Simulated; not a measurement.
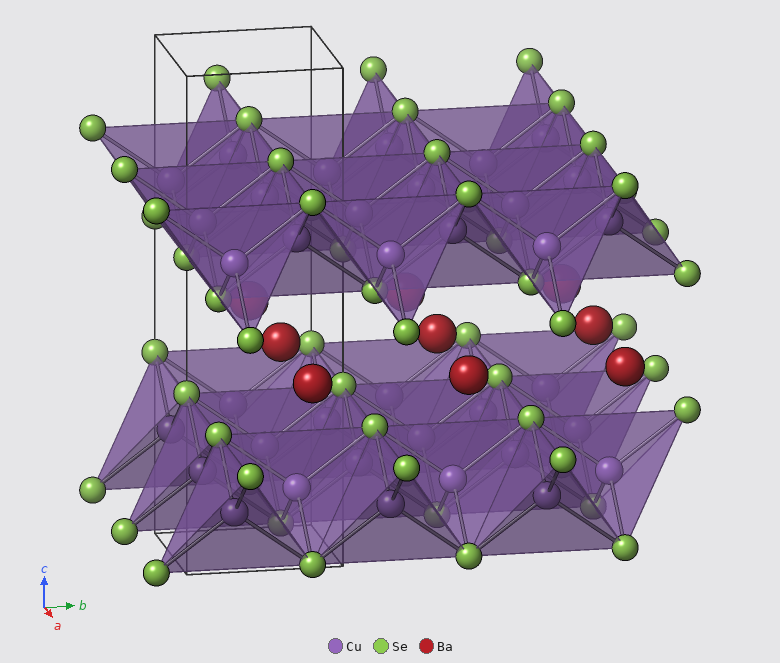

Polyhedra are drawn about Cu (bonds: Cu–Se below 2.8 Å); other atoms are plain spheres.

BaCu2Se2 (space group I4/mmm, No. 139): the geometry relaxed with DFT PBE, scalar-relativistic, plane waves, PAW.

Sharing among the drawn polyhedra:

| site | polyhedron | corner-sharing neighbours | edge-sharing | face-sharing | bond (Å) |
| --- | --- | --- | --- | --- | --- |
| Cu | CuSe4 tetrahedron | 4 | 4 | 0 | 2.52 |

They form layers of corner- and edge-sharing tetrahedra parallel to (001). Their corner atoms also have Ba as close neighbours (those links are not drawn).

The PBE cell relaxation behind this (5 atoms in its input) took 4.3 min of wall time on one thread of Arm Neoverse V2. The host was shared, so the time is rough. The program was a development build.
